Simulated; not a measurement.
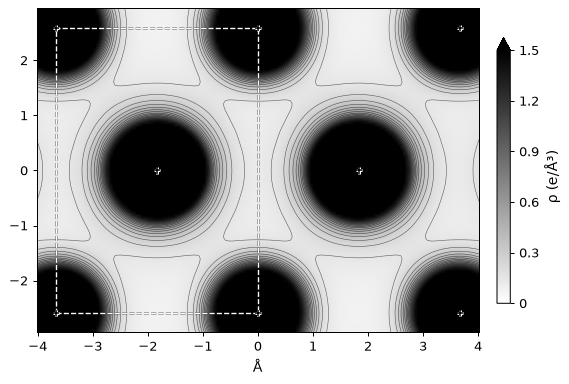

The valence charge density (pseudo) on a plane through atoms (crosses mark nuclei in the plane).

Computed with an electronic-structure code, DFT, PBEsol, PAW with the program's default frozen-core files, scalar-relativistic; relaxation of cell and atoms.

Candidates:
A. YHg, a = 3.67 Å, b = 3.67 Å, c = 3.67 Å, α = 90.00°, β = 90.00°, γ = 90.00°. Space group Pm-3m; computed without spin polarisation.
B. Si, a = 2.65 Å, b = 2.65 Å, c = 4.54 Å, α = 90.00°, β = 90.00°, γ = 120.00°. Space group P6₃/mmc.
C. CdTe, a = 4.12 Å, b = 4.12 Å, c = 7.13 Å, α = 90.00°, β = 90.00°, γ = 120.00°. Space group P6₃mc; a cell that goes back to a database of computed crystals (as listed there, or changed since), not necessarily the ambient phase; computed pressure about 20 GPa in this cell.

Question: Which candidate gave the map?

Answer: Candidate A: YHg on the (11̄0) plane of the conventional cell, which holds Y and Hg. Y–Hg (3.17 Å): the density is about 0.17 e/Å³ at the midpoint.

Run times: 3 timed runs behind this (PBEsol relaxation; inputs of 2 to 4 atoms) took 5.8 to 20 s of wall time each, on 1 to 2 threads of various AMD EPYC, Arm Neoverse and Intel Xeon processors. The hosts were shared, and the program was a development build.
